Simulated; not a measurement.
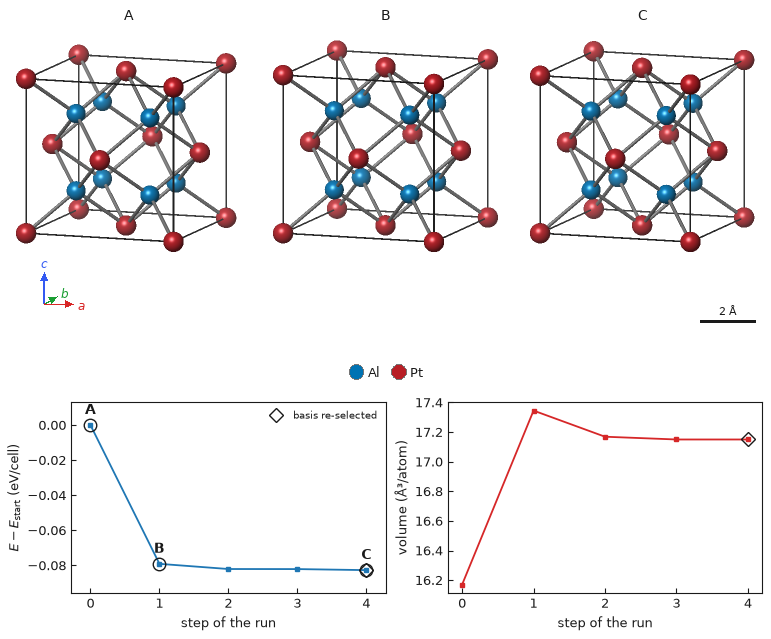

Frames of a relaxation of a crystal of Al₂Pt (set up in Fm-3m), marked on the history of the run. Style: ball-and-stick. Shown: the conventional cell (4 times the calculation's cell), slightly off an axis. Lengths and directions refer to the drawn axes.

Case: cell and atoms relaxed from 0.94 times the given volume.

These are results of an electronic-structure code, DFT, r2SCAN, PAW with the program's default frozen-core files, scalar-relativistic, not measurements.

Input
```yaml
crystal:
  lattice:
    - [0.0, 2.8946769512, 2.8946769512]
    - [2.8946769512, 0.0, 2.8946769512]
    - [2.8946769512, 2.8946769512, 0.0]
  atoms:
    - { symbol: Al, position: [0.25, 0.25, 0.25] }
    - { symbol: Al, position: [0.75, 0.75, 0.75] }
    - { symbol: Pt, position: [0.0, 0.0, 0.0] }
kpoints:
  mp_grid: { grid: [10, 10, 10] }
scf:
  occupations: { method: fermi_dirac, width: 0.05 }
hamiltonian:
  xc: r2scan
  pseudopotentials: { kind: paw }
output:
  forces: true
  stress: true
  efg: { contact_densities: true }
  write_density: true
  write_potential: true
  elf: true
  volumetric_format: npy
relax:
  f_tol: 0.005
  max_steps: 80
  cell: {}
```

Run as
```bash
dft run input.yaml --threads 1 --pin off --max-ram 3072MiB --backend cpu --events-out ev --progress --plain --runs-dir out
```

### What happens along the run?

The energy falls by 82.7 meV per cell of the calculation in 3 accepted moves (4 points after the start). All forces vanish by symmetry, so only the cell relaxes. Pressure: 9.49 GPa at the start and 0.01 GPa at the end. The SCF was repeated once at an unchanged geometry on a basis and grid sized afresh for the cell, which shifted the energy by 0.6 meV per cell of the calculation at most. The atoms keep their places relative to the cell (all moves are under 0.005 Å). The drawn cell changes as follows: a = b = c 5.789 → 5.904 Å (+2.0 %); the volume changes by +6.1 %. Some distances before and after: Al1–Pt3 2.507 → 2.557 Å. The space group stays Fm-3m (No. 225). Cost: 29 s on 1 thread of Arm Neoverse V1, on a shared host, peak memory 0.53 GiB. Energy changes below include the shifts from bases selected anew. From step 0 to 1: volume +7.3 %, energy −79.1 meV per cell of the calculation. From step 1 to 4: volume −1.1 %, energy −3.6 meV per cell of the calculation.

```json
{"step": "0", "E − E(0), meV/atom": "0.00", "pressure, GPa": "9.49", "volume, Å³/atom": "16.170", "note": ""}
{"step": "1", "E − E(0), meV/atom": "-26.36", "pressure, GPa": "-1.56", "volume, Å³/atom": "17.345", "note": ""}
{"step": "2", "E − E(0), meV/atom": "-27.35", "pressure, GPa": "-0.15", "volume, Å³/atom": "17.169", "note": ""}
{"step": "3", "E − E(0), meV/atom": "-27.36", "pressure, GPa": "0.00", "volume, Å³/atom": "17.150", "note": ""}
{"step": "4", "E − E(0), meV/atom": "-27.56", "pressure, GPa": "0.01", "volume, Å³/atom": "17.150", "note": "same geometry, new basis"}
```
